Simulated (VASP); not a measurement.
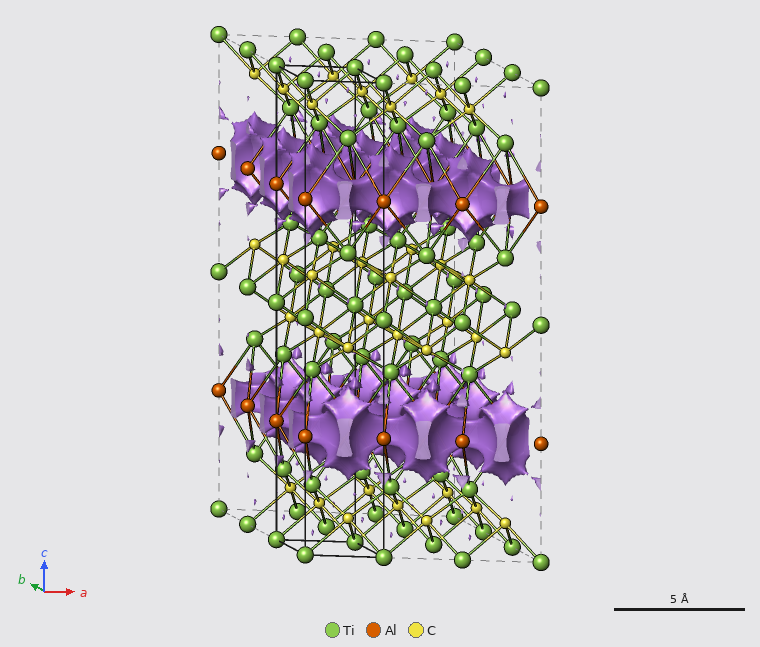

The purple surface encloses the points that the centre of a probe sphere of radius 0.15 Å can occupy in Ti3AlC2 (P6_3/mmc), computed on a grid of about 0.13 Å (3×3×1 cells shown, view slightly off an axis; pale faces close the region where the box cuts it).

Atoms are hard spheres with covalent radii (Cordero): Ti 1.60 Å, Al 1.21 Å, C 0.76 Å.

Source of the atomic positions: an entry of the Crystallography Open Database, as set up for an electronic-structure calculation.

```
Ti Al C
1.0
     3.07200    0.00000    0.00000
    -1.53600    2.66043    0.00000
     0.00000    0.00000   18.73000
Ti Al C
6 2 4
Direct
  0.66667 0.33333 0.87100
  0.33333 0.66667 0.37100
  0.66667 0.33333 0.62900
  0.33333 0.66667 0.12900
  0.00000 0.00000 0.50000
  0.00000 0.00000 0.00000
  0.00000 0.00000 0.75000
  0.00000 0.00000 0.25000
  0.66667 0.33333 0.42990
  0.33333 0.66667 0.92990
  0.66667 0.33333 0.07010
  0.33333 0.66667 0.57010
```

Q: Do these regions connect?

A: Where they connect, they form a two-dimensional network in layers parallel to (001).

Q: What share of the cell can the probe's centre reach?

A: About 8.3 % of the volume (13 Å³ of 153.1 Å³).

Q: Give the largest included and the largest free sphere.

A: The largest sphere that fits anywhere has a diameter of 1.44 Å; the largest that can travel through the crystal, about 0.8 Å.

Q: How does the connectivity change as the probe shrinks?

A: Below a radius of about 0.39 Å the space forms a two-dimensional network in layers parallel to (001). Below a radius of about 0.06 Å the space forms a three-dimensional network. These are grid estimates, good to about 0.05 Å.

Run time: the PBE single point behind this (12 atoms in its input) took 3.6 min (wall time) on one MPI rank of Intel Xeon Platinum 8488C (Sapphire Rapids). Command: `mpirun -np 1 vasp_std > vasp.out`. The host was shared, so the time is rough.
